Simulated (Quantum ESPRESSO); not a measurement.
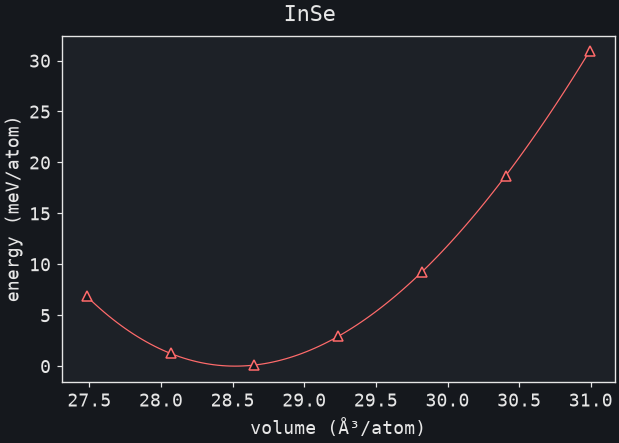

The figure shows the energy against volume for InSe, space group R3m (No. 160).

The given structure:
```yaml
crystal:
  lattice:
    - [2.00000, 1.15470, 8.44000]
    - [-2.00000, 1.15470, 8.44000]
    - [0.00000, -2.30940, 8.44000]
  atoms:
    - { symbol: In, position: [0.88860, 0.88860, 0.88860] }
    - { symbol: In, position: [0.00000, 0.00000, 0.00000] }
    - { symbol: Se, position: [0.17190, 0.17190, 0.17190] }
    - { symbol: Se, position: [0.38350, 0.38350, 0.38350] }
```

How it was computed, with Quantum ESPRESSO 7.5: plane-wave DFT, no spin polarisation; energies at scaled volumes of the given cell, shape and fractions fixed, counted from the fit's minimum, third-order Birch-Murnaghan fit. Level: LDA.

- k mesh: 4×4×4
- occupations: Fermi–Dirac
- smearing width: 0.05 eV
- potentials: PseudoDojo 0.4.1 SR LDA standard
- wave cutoff: 1170 eV
- density cutoff: 4680 eV

From this curve and the settings, what does the calculation give for the pressure at the same points?

The pressure falls from 2.19 GPa at volume 27.48 Å³/atom to −3.70 GPa at 30.99 Å³/atom, and changes sign near 28.52 Å³/atom.

```tsv
volume (Å³/atom)	pressure (GPa)
27.48	2.19
28.07	0.89
28.65	-0.26
29.24	-1.28
29.82	-2.18
30.41	-2.98
30.99	-3.70
```

Limits of the calculation: coarse k mesh; the atomic fractions, and in a volume scan the shape, are frozen while scaling, which makes layered, chain and framework solids too stiff.

The LDA equation of state behind this (4 atoms in its input) took 27 min of wall time on one thread of Intel Xeon Platinum 8488C (Sapphire Rapids). Launch command: `OMP_NUM_THREADS=1 pw.x -in pw.in > pw.out`. The host was shared with other jobs.
